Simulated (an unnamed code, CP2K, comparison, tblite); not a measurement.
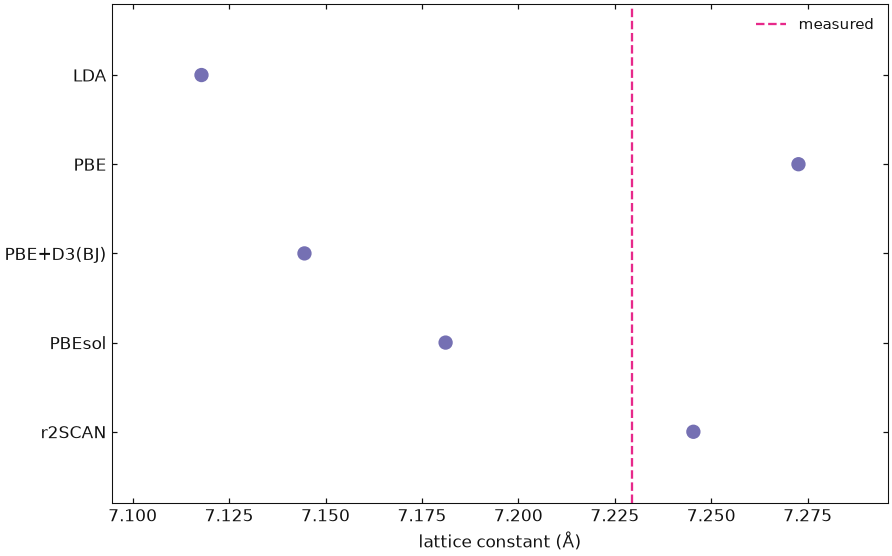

Caption: Lattice constant c (P-3m1, standard setting, hexagonal axes) by several levels of theory beside the measured value for Mg₃Sb₂ (trigonal, CaAl2Si2-type), space group P-3m1 (No. 164).

The measurement: synchrotron powder XRD, Rietveld refinement; crushed Bridgman crystals, cooling data, secondary Sb phase present.

Settings: LDA: 420 eV, k mesh 9×9×6, own relaxed cell; PBE: 420 eV, k mesh 9×9×6, own relaxed cell; PBE+D3(BJ): 420 eV, k mesh 9×9×6, own relaxed cell; PBEsol: 420 eV, k mesh 9×9×6, own relaxed cell; r2SCAN: 500 eV, k mesh 9×9×4, own relaxed cell.

The measured value is 7.22944 ± 0.00006 Å. Nearest: r2SCAN. From nearest to farthest: r2SCAN 7.245 (+0.2 %); PBE 7.273 (+0.6 %); PBEsol 7.181 (−0.7 %); PBE+D3(BJ) 7.145 (−1.2 %); LDA 7.118 (−1.5 %) (values in Å). The measurement lies within the span of the levels: LDA falls short and PBE overshoots, the usual pattern of over- and underbinding.

How it was computed, with the unnamed code: density functional and related methods for the ideal system with static nuclei, beside a published experiment.

measurement temperature 299.4 K.

Note: about the measurement and the calculation: same hexagonal axis of the same trigonal phase; measured at room temperature, computed with static nuclei; runs made as convergence tests (coarser mesh, lower cutoff, thinner slab) are left out here.

Notes kept with the whole set of runs made for this paper; some concern runs or levels that aren't shown here:
- Warning in the output of PBE, cutoff lowered to 240 eV probe on 6×6×4, PBE, cutoff lowered to 240 eV relax on 9×9×6, PBE, cutoff lowered to 240 eV tight on 9×9×6: Warning: basis.ecutwfc = 240 eV is below the records' recommended 420 eV, and the density's cutoff is lower with it unless basis.ecutrho_ratio is high enough to keep the records' density cutoff: compare with a run at a higher cutoff
- Levels with a program named in square brackets are cheap methods (force fields, semi-empirical and tight-binding models, small bases), run as shipped; force fields were fitted by their makers to measured properties of such substances, so their agreement is no prediction.
- Cells, moduli and phonons were computed without spin-orbit coupling.
- The levels marked 'coarse k mesh' or 'cutoff lowered' are unconverged on purpose, to show what the saving costs.
- The runs used are flagged as follows: the cutoff lies below the one recommended for the datasets (PBE, cutoff lowered to 240 eV probe on 6×6×4, PBE, cutoff lowered to 240 eV relax on 9×9×6, PBE, cutoff lowered to 240 eV tight on 9×9×6).
- A check of the database entry that serves as start cell says: differs from other determinations; not checked by hand. It is no reference to that extent; relaxed levels don't depend on it.

Cost: wall time on various Arm Neoverse and Intel Xeon processors (where recorded). For example: PBE single point in the unnamed code (8 runs), 0.56 to 5.4 s each on 1 to 2 threads; PBEsol single point in the unnamed code, 4 s on 2 threads; PBE cell relaxation in the unnamed code (5 runs), 13 s to 3 min each on 1 to 2 threads; PBEsol cell relaxation in the unnamed code (2 runs), 32 to 48 s each on 2 threads; LDA cell relaxation in the unnamed code, 74 s on 2 threads. The times give a sense of scale, and aren't a controlled comparison. Some hosts were shared, and the unnamed code was a development build.
